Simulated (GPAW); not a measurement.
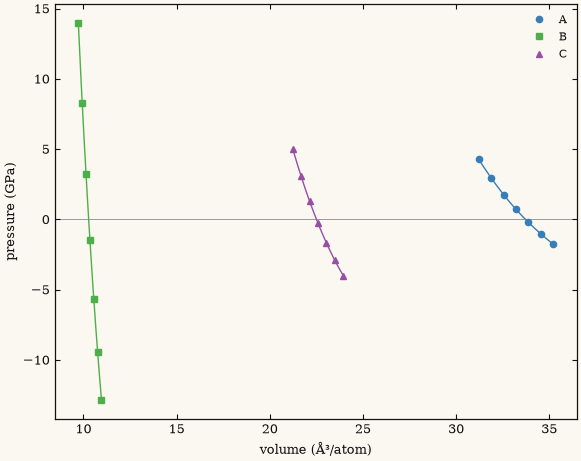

The plot gives the computed pressure against volume, with one curve for each compound, for GaAs, HgTe and SiC (all in space group F-43m (No. 216)). The labels are replaced by letters.

Calculation (GPAW 26.7.0): PAW DFT in plane waves, on a grid or in atomic orbitals, no spin polarisation; energies at scaled volumes of the given cell, shape and fractions fixed, counted from the fit's minimum, third-order Birch-Murnaghan fit. Level: PBEsol with D4.

occupations Fermi–Dirac; smearing width 0.05 eV; potentials PAW data sets made by gpaw setup for the functional.

### Which letter stands for which compound?

A: HgTe; B: SiC; C: GaAs.

Keep in mind: spin-orbit coupling left out, heavy elements (HgTe).

Cost: 3 timed runs behind this (PBEsol+D4 equation of state; inputs of 2 atoms) needed 77 to 94 s of wall time each, on one thread of Arm Neoverse V1 or Arm Neoverse V2. The hosts were shared with other jobs.
